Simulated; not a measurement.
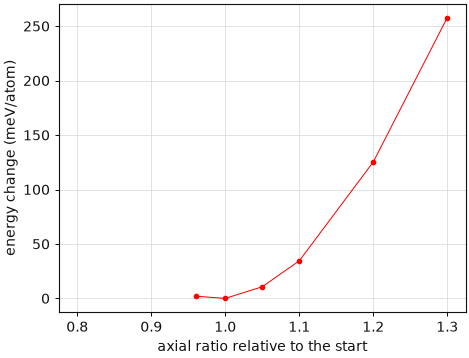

The figure shows the energy change against relative axial ratio for Au, space group Cmcm (No. 63).

Structure:
```xyz
2
Lattice="1.4113 -2.5559 0.0000 1.4113 2.5559 0.0000 0.0000 0.0000 4.8932" Properties=species:S:1:pos:R:3 pbc="T T T"
Au    1.4113   -0.8451    1.2233
Au    1.4113    0.8451    3.6699
```

How it was computed, with an electronic-structure code: deformation of a crystal at fixed volume, lengths along the axis scaled against those across it, fractional coordinates fixed, by plane-wave density functional theory with PAW datasets, free energies less that of the undisturbed cell; scalar-relativistic. Level: PBEsol, no spin polarisation.

```
       setting                              value
   wave cutoff                             420 eV
        k mesh                           22×22×12
   occupations                           Gaussian
smearing width                            0.15 eV
       k shift             (0, 0, 0) (mesh steps)
         start                           as given
          path                              axial
axis direction  (0, 0, 1) (Cartesian unit vector)
```

The points at relative axial ratio 0.80, 0.85 and 0.92 are left out of the plot. What values does the calculation give there?

| axial ratio relative to the start | energy change (meV/atom) |
| --- | --- |
| 0.80 | 105 |
| 0.85 | 56 |
| 0.92 | 14 |

Keep in mind: reference crystal is not relaxed; the atomic fractions, and in a volume scan the shape, are frozen while scaling, which makes layered, chain and framework solids too stiff.

Timing: 9 of the runs behind this (PBEsol single point; inputs of 2 atoms) needed 13 to 21 s of wall time each (median 14 s), on one thread of Intel Xeon 6975P-C (Granite Rapids). Launch command: `dft run input.yaml --threads 1 --pin off --max-ram 2560MiB --backend cpu --events-out ev --progress --plain --runs-dir out`. The hosts were shared with other jobs. The program was a development build.
